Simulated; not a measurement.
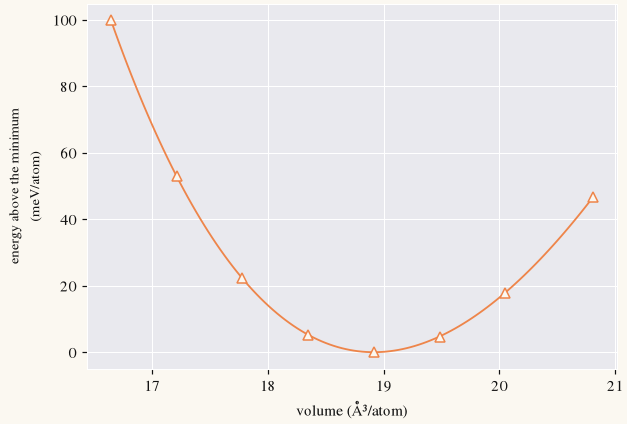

The picture above shows the energy above the minimum against volume.

Computed with an electronic-structure code: third-order Birch-Murnaghan fit to density functional energies at scaled volumes of the given relaxed cell, shape and atoms relaxed at each volume (as far as symmetry leaves them free); energies count from the fitted minimum; plane waves with PAW datasets, Γ-centred k mesh. Level: r2SCAN, no spin polarisation.

For which of these solids was it computed?
A. C, P6/mmm (No. 191)
B. ZnSiP₂, I-42d (No. 122)
C. Al₃GaN₄, Pm (No. 6)

B, ZnSiP₂: energy above the minimum from 0.0 meV/atom to 99.8 meV/atom, V0 18.92 Å³/atom, B0 93.5 GPa. The others give: C, energy above the minimum from 0.0 meV/atom to 113.9 meV/atom, V0 8.375 Å³/atom, B0 251 GPa; Al₃GaN₄, energy above the minimum from 0.0 meV/atom to 122.3 meV/atom, V0 10.65 Å³/atom, B0 207 GPa.

For C, limits of the calculation: a crossing between the sampled k points may be missed.

Cost: 24 of the runs behind this (inputs of 8 to 10 atoms) took 42 s to 2.5 min of wall time each (median 76 s), on 2 threads of various Arm Neoverse and Intel Xeon processors. The hosts were shared, and the program was a development build.
